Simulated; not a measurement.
**TiO: density, localisation and related maps**

The calculation's input:

```
crystal:
  lattice:
    - [-2.788597999, 0.0, 0.0]
    - [0.0, 0.0, -2.7937580332]
    - [0.0, -4.8299934161, 0.0]
  atoms:
    - { symbol: Ti, position: [1.0393029042, 0.0090916965, 0.3333333333] }
    - { symbol: Ti, position: [0.4606970958, -0.0090916965, 0.8333333333] }
    - { symbol: O, position: [-0.0234374835, 0.4942449429, 0.0] }
    - { symbol: O, position: [0.5234374835, 0.5057550571, 0.5] }
basis:
  ecutwfc: 520.0
kpoints:
  mp_grid: { grid: [16, 16, 10] }
hamiltonian:
  xc: pbesol
  pseudopotentials: { kind: paw, paw: { folder: soft_1 } }
scf:
  occupations: { method: gaussian, width: 0.15 }
output:
  forces: true
  stress: true
  eigenvalues: true
  write_density: true
  write_potential: true
  elf: true
  volumetric_format: npy
```

Command:

```sh
dft run input.yaml --threads 4 --pin off --max-ram 8192MiB --backend cpu --events-out ev --progress --plain --runs-dir out
```

Below, planes, directions and counts refer to the conventional cell (a = 2.79 Å, b = 4.83 Å, c = 2.79 Å, α = 90.00°, β = 90.00°, γ = 90.00°).

Space group P2₁; not relaxed (largest force 1.6 eV/Å); computed without spin polarisation; PAW files of the earlier set (soft_1).

Method: DFT PBEsol, scalar-relativistic, plane waves, PAW.

The density is the valence pseudo-density of a PAW calculation; it isn't the true density close to the nuclei.

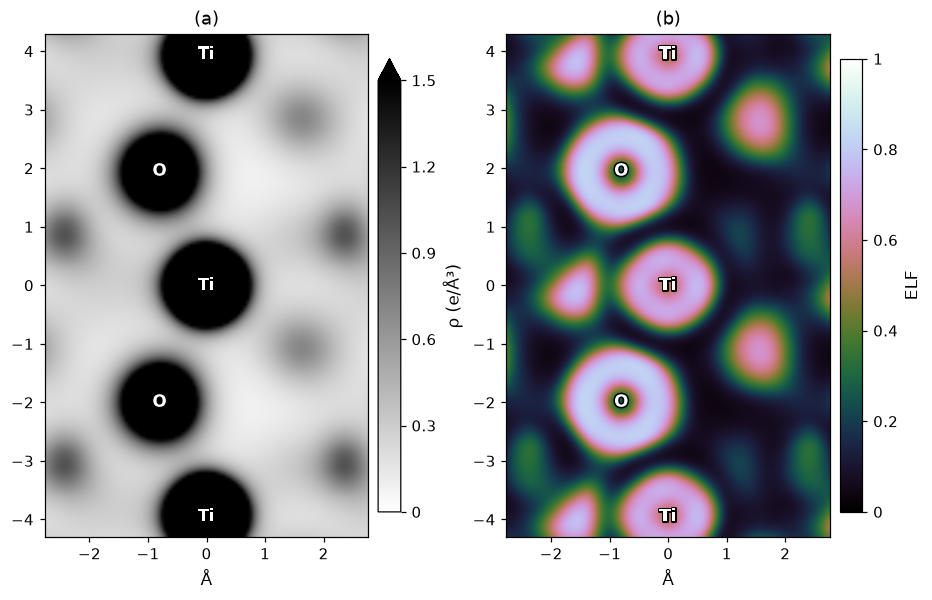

Figure 1. (a) valence electron density; (b) electron localisation function on the (101) plane of the conventional cell.

**Read the bonding off the picture.**

Atoms in the plane: Ti and O. Atoms just off the plane (Ti, 0.8 Å away and O, 0.8 Å away) can leave unmarked features too. Ti–O (2.11 Å): ρ at the midpoint is about 0.47 e/Å³; the ELF peaks at about 0.80 in the valence shell of O, 0.6 Å from its nucleus, and is about 0.10 at the midpoint: no localised pair shows between them. Ti–O (2.15 Å): the density is about 0.42 e/Å³ at the midpoint; the ELF peaks at about 0.80 in the valence shell of O, 0.6 Å from its nucleus, and is about 0.10 at the midpoint (no shared electron pair shows on this line). Between the atoms the lowest density in this plane is 0.09 e/Å³. The ELF has a maximum of about 0.80 in the space between the atoms, on no atom or two-centre bond. The features right at Ti lie inside the PAW spheres, where the map follows smoothed inner orbitals and isn't to be read closely.

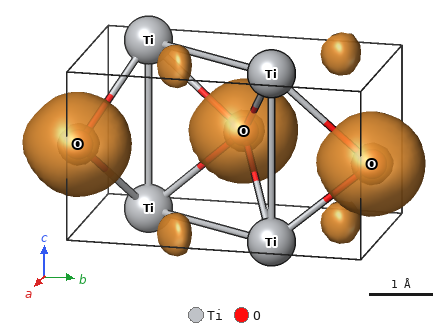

Figure 2. Isosurface of the ELF at 0.65 (orange), seen slightly off an axis. Only the valence region is drawn (cores and ρ < 0.01 e/Å³ removed). Sticks mark near contacts.

**Describe the localisation domains.**

The surface consists of two regions wrapped around O (the valence shell of each) and two pockets between the atoms, centred on no nucleus (multi-centre or interstitial), counted in one cell of 4 atoms. Any copies at cell faces, edges or corners count once. Along the contacts the grid gives the following. Ti–O (2.10 Å): the ELF peaks at about 0.80 in the valence shell of O, 0.6 Å from its nucleus, and is about 0.10 at the midpoint; no shared electron pair shows on this line. Ti–Ti (2.69 Å): the ELF is about 0.25 at the midpoint (no shared electron pair shows on this line).

Cost: the PBEsol single point behind this (4 atoms in its input) took 37 s on 4 threads of AMD EPYC 7R43 (Zen 3), with a peak memory of 1.1 GiB. The host was shared, so the time is rough. The program was a development build.
